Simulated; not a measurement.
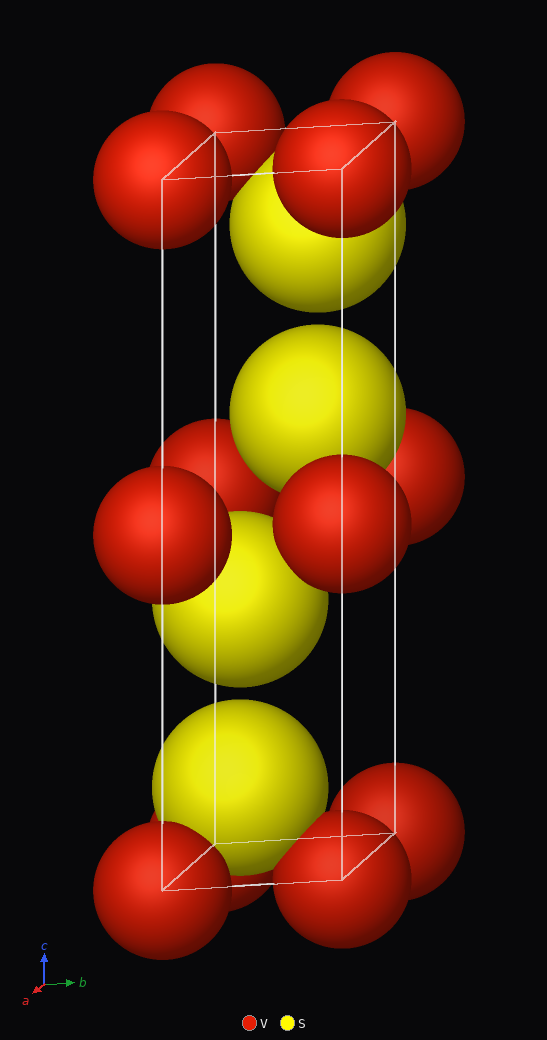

The image is a space-filling drawing of a crystal, viewed slightly off an axis. The conventional unit cell is outlined; an atom on or near a face, edge or corner is repeated at each equivalent position. Cell: a = 3.13 Å, b = 3.13 Å, c = 12.53 Å, α = 90.00°, β = 90.00°, γ = 120.00°.

The model was built from a structure listed in the Materials Project. Earlier steps of the study may have refined or changed the cell and positions. It went into a calculation with the program.

**Notes on the structure:**

Composition: VS₂. Space group P6_3/mmc (No. 194), lattice primitive hexagonal. The cell comprises 2 formula units: 2 V, 4 S. Each V has six S in a distorted octahedral arrangement at about 2.3 Å. S sits among three V in a trigonal pyramidal arrangement at about 2.3 Å. Not all metal-metal contacts are counted.

Calculation details: DFT PBE+D3(BJ), scalar-relativistic, plane waves, PAW; wavefunction cutoff 420 eV, 12×12×4 k-mesh, Gaussian smearing of 0.1 eV, no spin polarisation.

**Is it conducting or gapped at this level?**

A metal: bands cross the Fermi level.

**State the Bader charges by element.**

V +1.43 e; S -0.72 e.

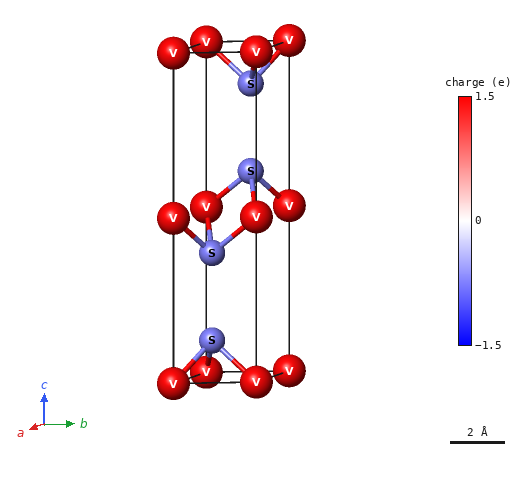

The atoms coloured by those charges. The run's cell of 6 atoms is drawn.

**Do the forces and the stress vanish for this geometry?**

Yes. All forces vanish to within 0.01 eV/Å. The pressure is 0.0 GPa, close to zero.

The PBE+D3(BJ) single point behind this (6 atoms in its input) took 57 s of wall time on one thread of Intel Xeon 6975P-C (Granite Rapids), with a peak memory of 0.66 GiB. Launch command: `dft run input.yaml --threads 1 --pin off --max-ram 2560MiB --backend cpu --events-out ev --progress --plain --runs-dir out`. The host was shared with other jobs. The program was a development build.
